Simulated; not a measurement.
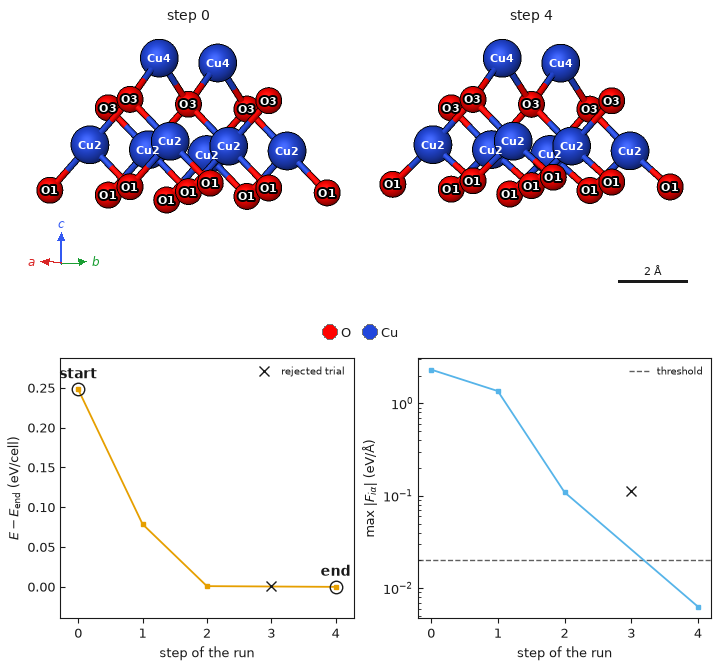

First and last geometry of a relaxation of a slab of composition CuO (cut from the C2/c phase), with the history of the run. The picture is a ball-and-stick view of the atoms within 4.2 Å of the atom that moves most (axes of the 3 × 2 repeat of the cell, outlined in the plane, without the vacuum), seen from a free direction.

Case: (0 0 1) slab, atoms relaxed. The slab is the (0 0 1) face of CuO.

These are results of an electronic-structure code, DFT PBEsol, scalar-relativistic, plane waves, PAW, not measurements.

Input
```yaml
crystal:
  lattice:
    - [2.8941129565, 0.0, 0.0]
    - [0.0116739775, 2.8940894117, 0.0]
    - [0.0, 0.0, 29.0030667537]
  atoms:
    - { symbol: O, position: [0.5000182981, 0.5000980321, 0.2585933434] }
    - { symbol: Cu, position: [0.5001163303, 0.0001163303, 0.3024854628] }
    - { symbol: O, position: [0.5002143624, 0.5001346284, 0.3463775821] }
    - { symbol: Cu, position: [0.0002326605, 0.5002326605, 0.3902697015] }
    - { symbol: O, position: [0.5002509587, 0.5003306927, 0.4341618209] }
    - { symbol: Cu, position: [0.5003489908, 0.0003489908, 0.4780539403] }
    - { symbol: O, position: [0.5004470229, 0.500367289, 0.5219460597] }
    - { symbol: Cu, position: [0.0004653211, 0.5004653211, 0.5658381791] }
    - { symbol: O, position: [0.5004836192, 0.5005633532, 0.6097302985] }
    - { symbol: Cu, position: [0.5005816514, 0.0005816514, 0.6536224179] }
    - { symbol: O, position: [0.5006796835, 0.5005999495, 0.6975145372] }
    - { symbol: Cu, position: [0.0006979816, 0.5006979816, 0.7414066566] }
basis:
  ecutwfc: 420
kpoints:
  mp_grid: { grid: [12, 12, 1] }
hamiltonian:
  xc: pbesol
scf:
  occupations: { method: gaussian, width: 0.1 }
output:
  forces: true
  eigenvalues: true
relax:
  adjacent_minimum: "off"
  f_tol: 0.02
  max_steps: 60
efield:
  axis: 3
  dipole_correction: true
  ramp_width: 0.04
```

Launched with:
```bash
dft run input.yaml --threads 2 --pin off --max-ram 5120MiB --backend cpu --events-out ev --progress --plain --runs-dir out
```

### Read the history and describe the run.

It converged. The largest move relative to the structure's centre is that of O1, 0.17 Å along the normal (+c). Largest moves by element: O 0.17 Å, Cu 0.10 Å. The lattice vectors keep their values. Some distances before and after: O1–Cu2 1.927 → 1.819 Å. Bond angles that change, for instance: O1–Cu2–O1 97.3° → 105.4°, Cu2–O1–Cu2 97.3° → 105.4°, O1–Cu2–O3 82.7° → 78.5°. Over 3 accepted moves (4 points after the start) the energy falls by 0.248 eV per cell of the calculation. Largest force component: 2.3 eV/Å at the start, 0.0063 eV/Å at the end. The line search rejected the trial step at point 3 of the run, counted from 0.

The PBEsol relaxation behind this (12 atoms in its input) took 4.2 min of wall time on 2 threads of Intel Xeon 6975P-C (Granite Rapids), with a peak memory of 1.3 GiB. The host was shared, so the time is rough. The program was a development build.
